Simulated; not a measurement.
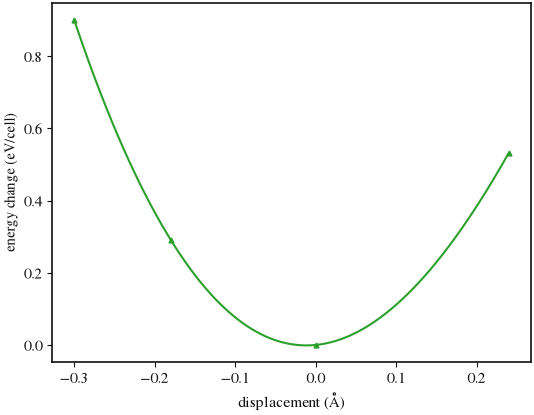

Plotted: energy change against displacement.

Method: one atom of a crystal moved along a line, all else fixed, by plane-wave density functional theory with PAW datasets, free energies less that of the undisturbed cell, pressure positive in compression; scalar-relativistic. Level: PBEsol, no spin polarisation.

### For which of these solids was it computed?
A. SiNi₂, P6_3/mmc (No. 194), 10.6 Å³/atom, direction [-0.86603, -0.5, 0.0], moved atom 5
B. SrTiO₃, Pm-3m (No. 221), 11.8 Å³/atom, direction [0.0, -0.70711, -0.70711], moved atom 1
C. Hf₂N₂O, P2_1/m (No. 11), 12.2 Å³/atom, direction [1.0, 0.0, 0.0], moved atom 6

C, Hf₂N₂O: energy change from 0.0000 eV/cell to 0.9015 eV/cell. The others give: SiNi₂, energy change from 0.0000 eV/cell to 0.2666 eV/cell; SrTiO₃, energy change from 0.0000 eV/cell to 0.4715 eV/cell.

For SiNi₂, limits of the calculation: no spin polarisation, a magnetic state may lie lower.

Cost: 15 of the runs behind this (PBEsol single point; inputs of 5 to 10 atoms) needed 4.3 to 68 s of wall time each (median 23 s), on 1 to 2 threads of various Arm Neoverse and Intel Xeon processors. The hosts were shared, so the times are rough. The program was a development build.
